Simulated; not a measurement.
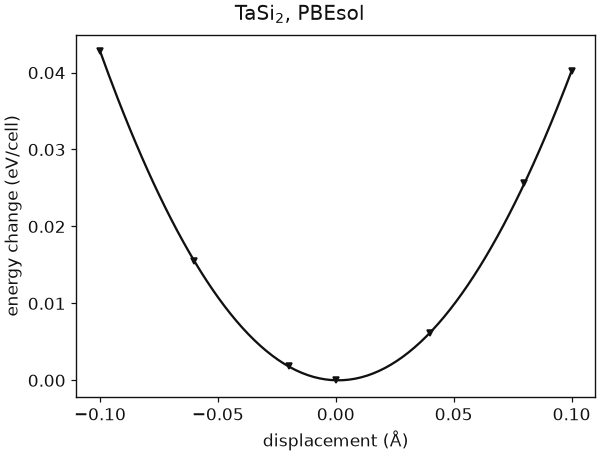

The figure shows the energy change against displacement for TaSi₂, space group P6_222 (No. 180).

Starting cell:
```
CELL_PARAMETERS angstrom
4.76086 0.00000 0.00000
-2.38043 4.12303 0.00000
0.00000 0.00000 6.55578
ATOMIC_POSITIONS crystal
Ta 0.50000 0.00000 0.50000
Ta 0.50000 0.50000 0.83333
Ta 0.00000 0.50000 0.16667
Si 0.15927 0.31854 0.50000
Si 0.84073 0.15927 0.83333
Si 0.68146 0.84073 0.16667
Si 0.84073 0.68146 0.50000
Si 0.15927 0.84073 0.83333
Si 0.31854 0.15927 0.16667
```

Calculation: one atom of a crystal moved along a line, all else fixed, by plane-wave density functional theory with PAW datasets, free energies less that of the undisturbed cell, pressure positive in compression; scalar-relativistic. Level: PBEsol, no spin polarisation.

```tsv
setting	value
wave cutoff	420 eV
k mesh	12×12×6
occupations	Gaussian
smearing width	0.15 eV
k shift	(0, 0, 0) (mesh steps)
start	relaxed
moved atom	4
direction	(0, 1, 0) (Cartesian unit vector)
```

From this curve and the settings, what does the calculation give for the force along the direction (sum over moved atoms) and pressure at the same points?

The force along the direction (sum over moved atoms) falls from 0.86 eV/Å at displacement −0.10 Å to −0.81 eV/Å at 0.10 Å, and changes sign near 0.00 Å. The pressure goes from 0.153 GPa at displacement −0.10 Å to 0.170 GPa at 0.10 Å, not monotonically, with a low of 0.025 GPa at 0.00 Å.

```
displacement (Å)  force along the direction (sum over moved atoms) (eV/Å)  pressure (GPa)
           -0.10                                                     0.86           0.153
           -0.06                                                     0.51           0.069
           -0.02                                                     0.17           0.029
            0.00                                                     0.01           0.025
            0.04                                                    -0.32           0.051
            0.08                                                    -0.65           0.119
            0.10                                                    -0.81           0.170
```

Timing: 7 of the runs behind this (PBEsol single point; inputs of 9 atoms) took 16 to 78 s of wall time each (median 52 s), on 2 threads of Arm Neoverse V2. Launch command: `dft run input.yaml --threads 2 --pin off --max-ram 5120MiB --backend cpu --events-out ev --progress --plain --runs-dir out`. The hosts were shared, so the times are rough. The program was a development build.
